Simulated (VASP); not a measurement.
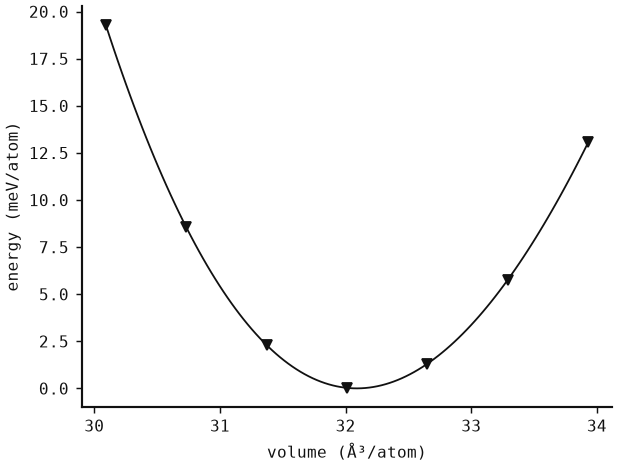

Plotted: energy against volume for InSe, space group P-6m2 (No. 187).

Cell as given: a = 4.047 Å, b = 4.047 Å, c = 18.052 Å, α = 90.00°, β = 90.00°, γ = 120.00°; 8 atoms.

Method: plane-wave DFT, no spin polarisation; energies at scaled volumes of the given cell, shape and fractions fixed, counted from the fit's minimum, third-order Birch-Murnaghan fit (VASP 6.6.1). Level: PBE with ULG.

- k mesh: 8×8×2
- occupations: Gaussian
- smearing width: 0.01 eV
- potentials: VASP PAW PBE potentials, recommended
- wave cutoff: 520 eV

The numbers behind the figure:

```json
{"volume (Å³/atom)": "30.09", "energy (meV/atom)": "19.31"}
{"volume (Å³/atom)": "30.73", "energy (meV/atom)": "8.57"}
{"volume (Å³/atom)": "31.37", "energy (meV/atom)": "2.30"}
{"volume (Å³/atom)": "32.01", "energy (meV/atom)": "0.03"}
{"volume (Å³/atom)": "32.65", "energy (meV/atom)": "1.31"}
{"volume (Å³/atom)": "33.29", "energy (meV/atom)": "5.77"}
{"volume (Å³/atom)": "33.93", "energy (meV/atom)": "13.06"}
```

Keep in mind: the atomic fractions, and in a volume scan the shape, are frozen while scaling, which makes layered, chain and framework solids too stiff.

Time and hardware: the VASP run behind this (8 atoms in its input) took 23 min (wall time) on one MPI rank of Intel Xeon 6975P-C (Granite Rapids). The host was shared with other jobs, which can slow a run.
